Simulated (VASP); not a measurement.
**Run report: TiAl, geometry relaxation (part 1 of 2)**

System: TiAl (Pm-3m, 2 atoms in the cell).
Method: Kohn-Sham DFT of a periodic cell, PBEsol, VASP PAW PBE potentials, recommended, spin-polarised (VASP 6.6.1).

The structure derives from a Materials Project entry. Some settings of this run were made unusual or wrong on purpose. The geometry was changed: volume scaled by 1.15.

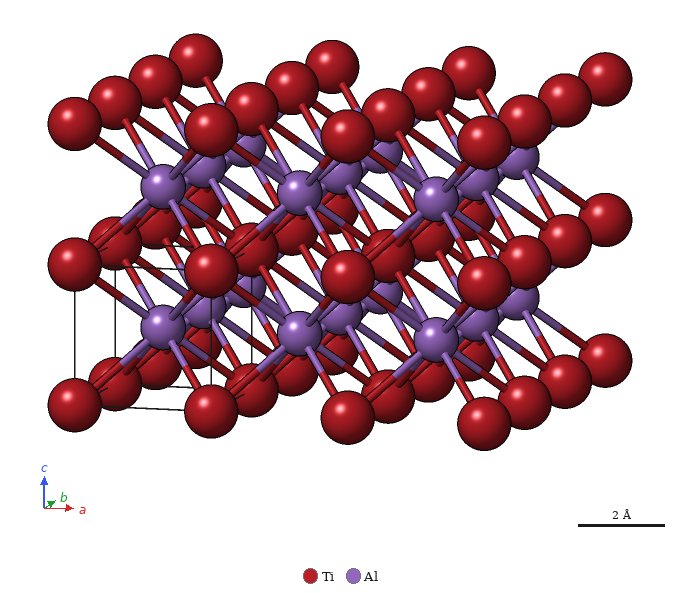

*The structure as given in the input (ball-and-stick view of the cell of the calculation, repeated 3 × 3 × 2, seen slightly off an axis).*

## What the run reported

- outcome: converged
- space group (tolerance 0.01 Å): Pm-3m (221)
- electrons treated: 15
- free energy: −12.6451 eV
- Fermi energy: 7.297 eV
- gap on the k-point mesh: none (metallic)
- net moment of the cell: 0.00 μB
- pressure: −51.43 GPa
- final volume: 36.95 Å³
- largest force (length of the vector), held atoms and coordinates included: under 0.001 eV/Å
- hardware: 1 thread of Intel Xeon (Sapphire Rapids), 192 GiB of memory available, shared host

## Diagnosis

Some settings of this run were drawn to be unusual or wrong (NELM set to 78; NSW set to 30; ENCUT set to 180; PREC set to Low). It converged; results that depend on the unusual settings are not reference values.

## INCAR
```
ALGO = Normal
EDIFF = 1E-6
EDIFFG = -0.02
ENCUT = 180
GGA = PS
IBRION = 2
ISIF = 2
ISMEAR = -1
ISPIN = 2
LASPH = T
LCHARG = F
LMAXMIX = 4
LORBIT = 11
LREAL = F
LWAVE = F
MAGMOM = 0 0
NELM = 78
NSW = 30
PREC = Low
SIGMA = 0.1
```

## KPOINTS
```
k-points
0
Gamma
  8 8 8
```

## POSCAR
```
TiAl
1.0
    3.3306721417      0.0000000000      0.0000000000
    0.0000000000      3.3306721417      0.0000000000
    0.0000000000      0.0000000000      3.3306721417
Ti Al
1 1
Selective dynamics
Direct
    0.0000000000      0.0000000000      0.0000000000  F F F
    0.5000000000      0.5000000000      0.5000000000  T T T
```

Launched with:
```bash
cat potpaw_PBE.64/Ti_sv/POTCAR potpaw_PBE.64/Al/POTCAR > POTCAR
mpirun -np 1 vasp_std > vasp.out
```

## OSZICAR
```
N       E                     dE             d eps       ncg     rms          rms(c)
DAV:   1     0.327836849170E+02    0.32784E+02   -0.44539E+03  1645   0.663E+02
DAV:   2    -0.136352159905E+02   -0.46419E+02   -0.45032E+02  1668   0.191E+02
DAV:   3    -0.152016211988E+02   -0.15664E+01   -0.14950E+01  2179   0.331E+01
DAV:   4    -0.152334399689E+02   -0.31819E-01   -0.31566E-01  1866   0.407E+00
DAV:   5    -0.152344248195E+02   -0.98485E-03   -0.98435E-03  2192   0.624E-01    0.123E+01
DAV:   6    -0.128289615394E+02    0.24055E+01   -0.17804E+01  1745   0.384E+01    0.328E+00
DAV:   7    -0.126714391594E+02    0.15752E+00   -0.13423E+00  1789   0.935E+00    0.241E+00
DAV:   8    -0.126461044957E+02    0.25335E-01   -0.13810E-01  1738   0.320E+00    0.446E-01
DAV:   9    -0.126449984611E+02    0.11060E-02   -0.79471E-03  1883   0.101E+00    0.143E-01
DAV:  10    -0.126450545178E+02   -0.56057E-04   -0.47662E-04  2333   0.142E-01    0.227E-02
DAV:  11    -0.126450577093E+02   -0.31916E-05   -0.26659E-05  1865   0.313E-02    0.123E-02
DAV:  12    -0.126450567951E+02    0.91423E-06   -0.55118E-07  1141   0.495E-03
   1 F= -.12645057E+02 E0= -.12599246E+02  d E =-.126451E+02  mag=     0.0001
```

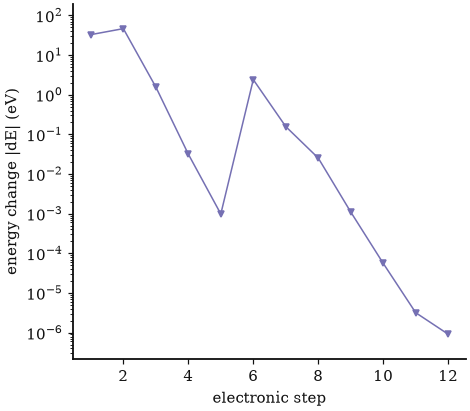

*Convergence of the self-consistent field: energy change |dE| against the electronic step.*

It takes 12 electronic steps. The density is held fixed in the first few steps, and dE rises again when its update begins.

## Parts of OUTCAR
```
EDIFF = 1E-6
   EDIFFG = -0.02
   ENCUT = 180
   GGA = PS
   IBRION = 2
   ISIF = 2
   ISMEAR = -1
   ISPIN = 2
   LASPH = T
   LORBIT = 11
   LREAL = F
   NELM = 78
   NSW = 30
   PREC = Low

 ion  position               nearest neighbor table
   1  0.000  0.000  0.000-   2 2.88   2 2.88   2 2.88   2 2.88   2 2.88   2 2.88   2 2.88   2 2.88

   2  0.500  0.500  0.500-   1 2.88   1 2.88   1 2.88   1 2.88   1 2.88   1 2.88   1 2.88   1 2.88

  LATTYP: Found a simple cubic cell.
 ALAT       =     3.3306721417

  Lattice vectors:

 A1 = (   3.3306721417,   0.0000000000,   0.0000000000)
 A2 = (   0.0000000000,   3.3306721417,   0.0000000000)
 A3 = (   0.0000000000,   0.0000000000,   3.3306721417)

Analysis of symmetry for initial positions (statically):
=====================================================================
 Subroutine PRICEL returns:
 Original cell was already a primitive cell.

 Routine SETGRP: Setting up the symmetry group for a
 simple cubic supercell.

 Subroutine GETGRP returns: Found 48 space group operations
 (whereof 48 operations were pure point group operations)
 out of a pool of 48 trial point group operations.

The static configuration has the point symmetry O_h .

Analysis of symmetry for dynamics (positions and initial velocities):
=====================================================================
 Subroutine PRICEL returns:
 Original cell was already a primitive cell.

 Routine SETGRP: Setting up the symmetry group for a
 simple cubic supercell.

 Subroutine GETGRP returns: Found 48 space group operations
 (whereof 48 operations were pure point group operations)
 out of a pool of 48 trial point group operations.

The dynamic configuration has the point symmetry O_h .

Analysis of constrained symmetry for selective dynamics:
=====================================================================
 Subroutine PRICEL returns:
 Original cell was already a primitive cell.

 Routine SETGRP: Setting up the symmetry group for a
 simple cubic supercell.

 Subroutine GETGRP returns: Found 48 space group operations
 (whereof 48 operations were pure point group operations)
 out of a pool of 48 trial point group operations.

The constrained configuration has the point symmetry O_h .

Analysis of structural, dynamic, and magnetic symmetry:
=====================================================================
 Subroutine PRICEL returns:
 Original cell was already a primitive cell.

 Routine SETGRP: Setting up the symmetry group for a
 simple cubic supercell.

 Subroutine GETGRP returns: Found 48 space group operations
 (whereof 48 operations were pure point group operations)
 out of a pool of 48 trial point group operations.

The overall configuration has the point symmetry O_h .

 Subroutine INISYM returns: Found 48 space group operations
 (whereof 48 operations are pure point group operations),
 and found     1 'primitive' translations

----------------------------------------------------------------------------------------

                                     Primitive cell

  volume of cell :      36.9484

  direct lattice vectors                    reciprocal lattice vectors
     3.330672142  0.000000000  0.000000000     0.300239699  0.000000000  0.000000000
     0.000000000  3.330672142  0.000000000     0.000000000  0.300239699  0.000000000
     0.000000000  0.000000000  3.330672142     0.000000000  0.000000000  0.300239699

  length of vectors
     3.330672142  3.330672142  3.330672142     0.300239699  0.300239699  0.300239699

  position of ions in fractional coordinates (direct lattice)
     0.000000000  0.000000000  0.000000000
     0.500000000  0.500000000  0.500000000

  ion indices of the primitive-cell ions
   primitive index   ion index
                 1           1
                 2           2

----------------------------------------------------------------------------------------

 KPOINTS: k-points

Automatic generation of k-mesh.
 Grid dimensions read from file:
 generate k-points for:    8    8    8

 Generating k-lattice:

  Cartesian coordinates                     Fractional coordinates (reciprocal lattice)
     0.037529962  0.000000000  0.000000000     0.125000000  0.000000000  0.000000000
     0.000000000  0.037529962  0.000000000     0.000000000  0.125000000  0.000000000
     0.000000000  0.000000000  0.037529962     0.000000000  0.000000000  0.125000000

  Length of vectors
     0.037529962  0.037529962  0.037529962

  Shift w.r.t. Gamma in fractional coordinates (k-lattice)
     0.000000000  0.000000000  0.000000000

 Subroutine IBZKPT returns following result:
 ===========================================

 Found     35 irreducible k-points:

 Following reciprocal coordinates:
            Coordinates               Weight
  0.000000  0.000000  0.000000      1.000000
  0.125000  0.000000  0.000000      6.000000
  0.250000  0.000000  0.000000      6.000000
  0.375000  0.000000  0.000000      6.000000
  0.500000  0.000000  0.000000      3.000000
  0.125000  0.125000  0.000000     12.000000
  0.250000  0.125000  0.000000     24.000000
  0.375000  0.125000  0.000000     24.000000
  0.500000  0.125000  0.000000     12.000000
  0.250000  0.250000  0.000000     12.000000
  0.375000  0.250000  0.000000     24.000000
  0.500000  0.250000  0.000000     12.000000
  0.375000  0.375000  0.000000     12.000000
  0.500000  0.375000  0.000000     12.000000
  0.500000  0.500000  0.000000      3.000000
  0.125000  0.125000  0.125000      8.000000
  0.250000  0.125000  0.125000     24.000000
  0.375000  0.125000  0.125000     24.000000
  0.500000  0.125000  0.125000     12.000000
  0.250000  0.250000  0.125000     24.000000
  0.375000  0.250000  0.125000     48.000000
  0.500000  0.250000  0.125000     24.000000
  0.375000  0.375000  0.125000     24.000000
  0.500000  0.375000  0.125000     24.000000
 [... further k-points ...]
```
